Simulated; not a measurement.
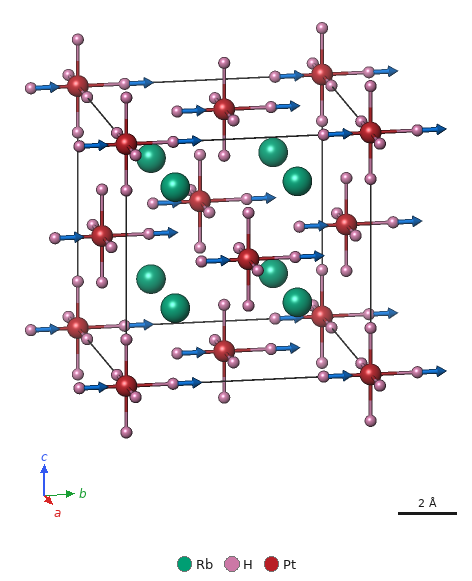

Phonons of solid Rb2H6Pt, space group Fm-3m (No. 225), at the zone centre. The optical levels lie at 72 (×3), 76 (×3), 305 (×3), 770 (×3), 791 (×3), 843 (×3), 1682 (×3), 2064 (×2), 2072 cm⁻¹. One mode is drawn. The blue arrows give the relative displacements of the atoms. A ball-and-stick model of the conventional cell (4 times the calculation's cell), seen slightly off an axis. Lengths and directions refer to the drawn axes. Only the shorter bonds are drawn.

All numbers below come from an electronic-structure code, DFT PBE, scalar-relativistic, plane waves, PAW. Settings: plane-wave cutoff 420 eV; k-point mesh 6 × 6 × 6; occupations gaussian; smearing width 0.05 eV; no spin polarisation.

Frequencies are those without the non-analytic (LO–TO) term.

**Which of these frequencies is the drawn mode's?**

The level at 1682 cm⁻¹. This is the T₁u mode (triply degenerate; one member of the set is drawn), optical level 7 of 9, counted from below, infrared-active by symmetry. The Rb atoms stay at rest; the Pt atoms hardly move; all motion is along b; it stretches the shortest H–Pt bonds (1.65 Å); the kinetic energy is shared as H 99 %, Pt 1 %.

The PBE phonon run behind this needed 38 s (wall time) on 2 threads of Arm Neoverse V1, with a peak memory of 0.59 GiB. The command was `dft run input.yaml --threads 2 --pin off --max-ram 5120MiB --backend cpu --events-out ev --progress --plain --runs-dir out`. The host was shared, so the time is rough. The program was a development build.
